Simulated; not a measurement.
SiC: several calculations on one system

**1. Scan**

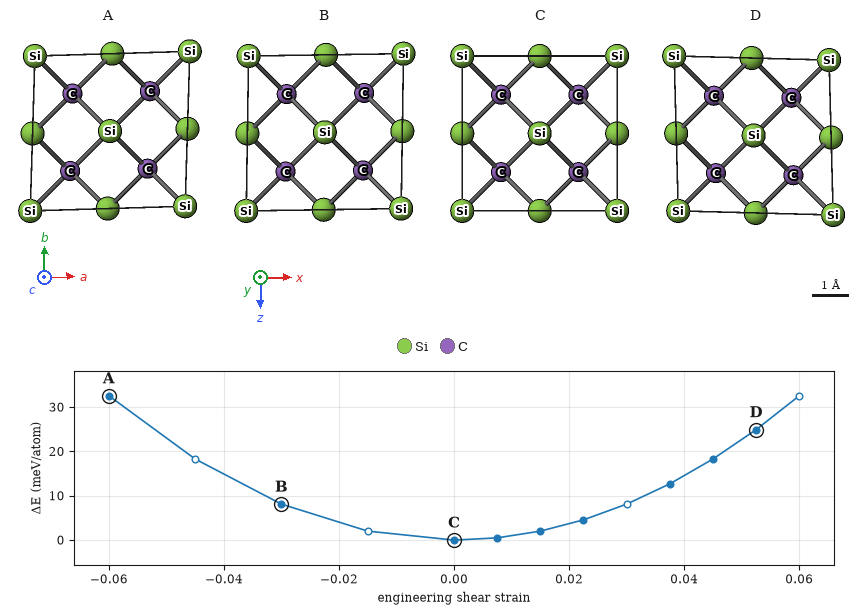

Solid SiC (F-43m): the cell is strained in shear in the xz plane, with the atoms kept at their fractional coordinates. x, y and z are the Cartesian axes of the input. The lettered frames are marked on the plot. Hollow markers are points alike by symmetry, not computed again. The picture is a ball-and-stick view of the conventional cell (4 times the calculation's cell), seen along the c axis. Lengths and directions refer to the drawn axes.

Level of theory: DFT PBE, scalar-relativistic, plane waves, PAW. Settings: plane-wave cutoff 420 eV; k-point mesh 12 × 12 × 12; occupations gaussian; smearing width 0.05 eV; no spin polarisation. Energies (free energies at the smearing named) are counted from the cell as listed in its source, which wasn't relaxed.

Describe the profile.

Answer. The lowest computed point lies at the strain 0.00 (0.0 meV/atom). At the ends of the scan the energy is 32.6 meV/atom (−0.06) and 32.6 meV/atom (0.06). The unrelaxed reference is under a pressure of 4.8 GPa. The distortion takes the space group from F-43m to Imm2. At the strain −0.06 the cell of the drawing goes a 4.348 → 4.350 Å, b 4.348 → 4.350 Å, γ 90.0° → 86.6°.

The computed points:

| engineering shear strain | ΔE (meV/atom) |
| --- | --- |
| −0.0600 | 32.6 |
| −0.0450 | 18.3 |
| −0.0300 | 8.1 |
| −0.0150 | 2.0 |
| 0.0000 | 0.0 |
| 0.0075 | 0.5 |
| 0.0150 | 2.0 |
| 0.0225 | 4.6 |
| 0.0300 | 8.1 |
| 0.0375 | 12.7 |
| 0.0450 | 18.3 |
| 0.0525 | 24.9 |
| 0.0600 | 32.6 |

Points that are alike by symmetry were computed once.

**2. Scan**

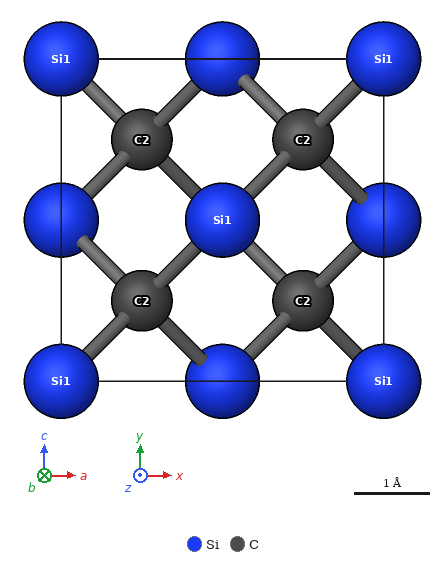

A scan of a crystal of SiC (F-43m): the cell is strained equally along x and y and separately along z, with the atoms kept at their fractional coordinates. x, y and z are the Cartesian axes of the input. The picture shows the reference cell. Style: ball-and-stick. Shown: the conventional cell (4 times the calculation's cell), along the b axis. Lengths and directions refer to the drawn axes.

These are results of DFT r2SCAN, scalar-relativistic, plane waves, PAW, not measurements. Settings: plane-wave cutoff 500 eV; k-point mesh 12 × 12 × 12; occupations gaussian; smearing width 0.05 eV; no spin polarisation. Energies (free energies at the smearing named) are counted from the cell as listed in its source, which wasn't relaxed.

Input file:
```yaml
crystal:
  lattice:
    - [0.0, 2.174, 2.174]
    - [2.174, 0.0, 2.174]
    - [2.174, 2.174, 0.0]
  atoms:
    - { symbol: Si, position: [0.0, 0.0, 0.0] }
    - { symbol: C, position: [0.75, 0.75, 0.75] }
basis:
  ecutwfc: 500
kpoints:
  mp_grid: { grid: [12, 12, 12] }
hamiltonian:
  xc: r2scan
scf:
  occupations: { method: gaussian, width: 0.05 }
output:
  forces: true
  stress: true
  eigenvalues: true
```

Launched with:
```bash
dft run input.yaml --threads 1 --pin off --max-ram 2560MiB --backend cpu --events-out ev --progress --plain --runs-dir out
```

What energies does the calculation give on a grid with rows −0.080, −0.040, 0.000, 0.040, 0.080 and columns −0.080, −0.040, 0.000, 0.040, 0.080 (strain along x and y; strain along z)?

Answer. Rows: strain along x and y; columns: strain along z; values in meV/atom.

|  | −0.080 | −0.040 | 0.000 | 0.040 | 0.080 |
| --- | --- | --- | --- | --- | --- |
| −0.080 | 560 | 389 | 283 | 238 | 251 |
| −0.040 | 245 | 130 | 69 | 59 | 97 |
| 0.000 | 95 | 25 | 0 | 18 | 76 |
| 0.040 | 76 | 43 | 46 | 85 | 159 |
| 0.080 | 162 | 156 | 182 | 237 | 321 |

In pairs of (strain along x and y; strain along z): the lowest computed point lies at (0.000, 0.000) (0 meV/atom), the highest at (−0.080, −0.080) (560 meV/atom). The valley is tilted: raising the in-plane strain is made harder by raising the strain along z. Over the ranges scanned the energy rises more along the first axis, the in-plane strain. The pressure runs from −32.6 GPa at (0.080, 0.080) to 94.2 GPa at (−0.080, −0.080).

As a map, interpolated between the computed points (dots):

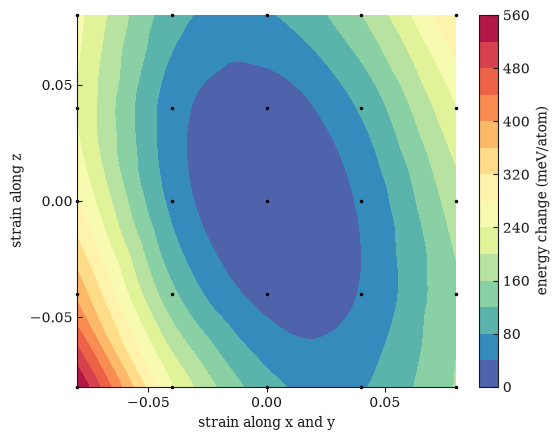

**3. Energy map**

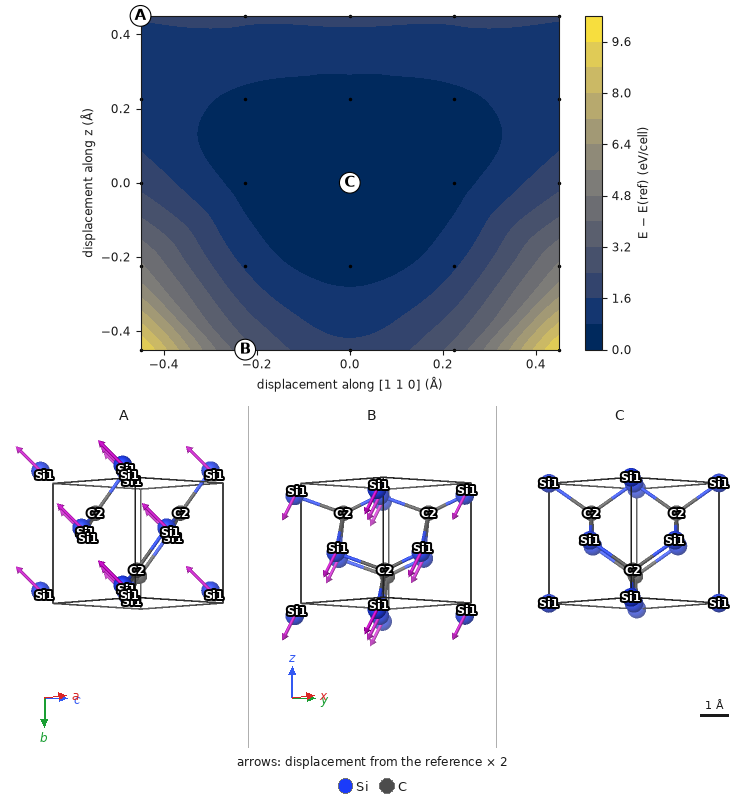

Solid SiC (F-43m): Si1 (one in each cell of 2 atoms) is moved over the plane of the Cartesian directions [1 1 0] and z, all else fixed. The map is interpolated between the computed points (dots). The lettered frames are marked on it. Style: ball-and-stick. Shown: the conventional cell (4 times the calculation's cell), nearly along the normal of the scanned plane. Purple arrows: displacements from the reference. Lengths and directions refer to the drawn axes.

The calculation used DFT r2SCAN, scalar-relativistic, plane waves, PAW. (plane-wave cutoff 500 eV; k-point mesh 12 × 12 × 12; occupations gaussian; smearing width 0.05 eV; no spin polarisation). Energies (free energies at the smearing named) are counted from the cell as listed in its source, which wasn't relaxed.

Q: What does the map show?

A: In pairs of (displacement along [1 1 0] (Å); displacement along z (Å)): the lowest computed point lies at (0.000, 0.000) (0.00 eV/cell), the highest at (−0.450, −0.450), (0.450, −0.450) (9.68 eV/cell). The band gap on the mesh, 1.71 eV in the reference, closes at 6 of the 13 computed points. The frames lie at A (−0.450, 0.450): 1.62 eV/cell, B (−0.225, −0.450): 3.49 eV/cell, C (0.000, 0.000): 0.00 eV/cell.

**4. Energy map**

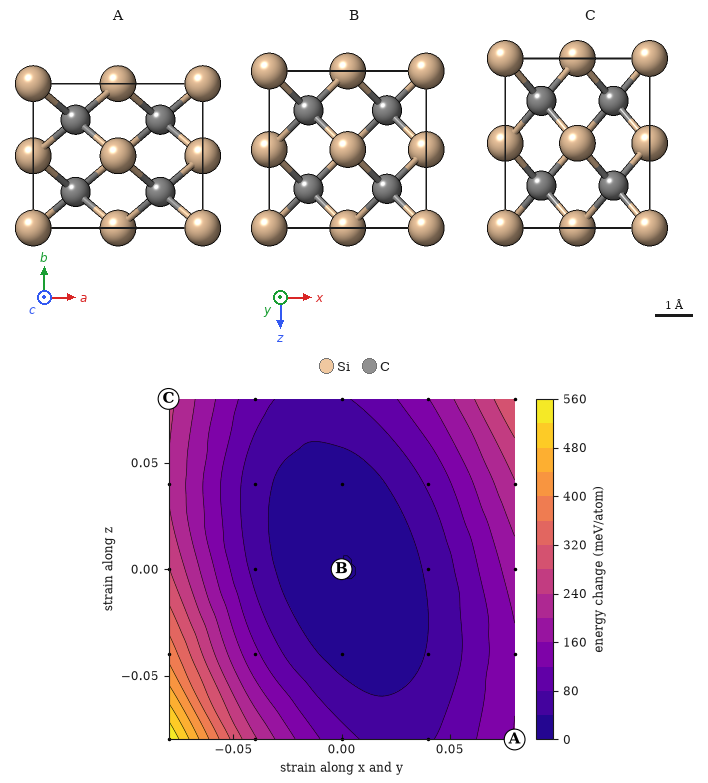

A crystal of SiC (F-43m): the cell is strained equally along x and y and separately along z, with the atoms kept at their fractional coordinates. x, y and z are the Cartesian axes of the input. The map is interpolated between the computed points (dots). The lettered frames are marked on it. The picture is a ball-and-stick view of the conventional cell (4 times the calculation's cell), seen along the c axis. Lengths and directions refer to the drawn axes.

The calculation used an electronic-structure code, DFT r2SCAN, scalar-relativistic, plane waves, PAW. (plane-wave cutoff 500 eV; k-point mesh 12 × 12 × 12; occupations gaussian; smearing width 0.05 eV; no spin polarisation). Energies (free energies at the smearing named) are counted from the cell as listed in its source, which wasn't relaxed.

Q: What does the map show?

A: In pairs of (strain along x and y; strain along z): the lowest computed point lies at (0.000, 0.000) (0 meV/atom), the highest at (−0.080, −0.080) (560 meV/atom). The valley is tilted: raising the in-plane strain is made harder by raising the strain along z. Over the ranges scanned the energy rises more along the first axis, the in-plane strain. The pressure runs from −32.6 GPa at (0.080, 0.080) to 94.2 GPa at (−0.080, −0.080). The frames lie at A (0.080, −0.080): 162 meV/atom, B (0.000, 0.000): 0 meV/atom, C (−0.080, 0.080): 251 meV/atom.

Wall-clock times with 2 atoms in the input, where recorded: PBE single point (9 runs), 2.1 to 15 s each; r2SCAN single point (37 runs), 1.6 to 51 s each. They ran on one thread of various Arm Neoverse and Intel Xeon processors. This isn't a like-for-like benchmark. The hosts were shared, and the program was a development build.
